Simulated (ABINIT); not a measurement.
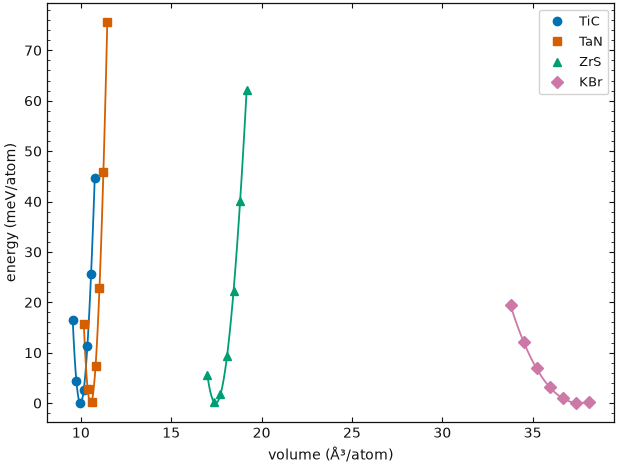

Energy against volume, with one curve for each compound, for KBr, TaN, TiC and ZrS (all in space group Fm-3m (No. 225)).

Settings that differ: TiC: wave cutoff 517 eV, k mesh 11×11×11; TaN: wave cutoff 680 eV, k mesh 10×10×10; ZrS: wave cutoff 544 eV, k mesh 9×9×9; KBr: wave cutoff 435 eV, k mesh 7×7×7.

The fitted equilibrium volumes, smallest first, are TiC 9.977, TaN 10.540, ZrS 17.459, KBr 37.576 Å³/atom. The fitted bulk moduli, smallest first, are KBr 13.0, ZrS 140.6, TiC 264.8, TaN 350.2 GPa.

Method: plane-wave DFT, no spin polarisation; energies at scaled volumes of the given cell, shape and fractions fixed, counted from the fit's minimum, third-order Birch-Murnaghan fit (ABINIT 10.8.3). Level: PBE with D3.

occupations Fermi–Dirac; smearing width 0.05 eV; potentials JTH PAW PBE v2.0.

Caveats: pressures at fixed basis lie under the slope of the energies; the cutoff is too low for a sound stress, which is left out (TaN).

Time and hardware: 4 timed runs behind this (PBE+D3 equation of state; inputs of 2 atoms) took 82 s to 2.1 min of wall time each, on one thread of Arm Neoverse V1 or Arm Neoverse V2. Launch command: `abinit run.abi > log 2>&1`. The hosts were shared with other jobs.
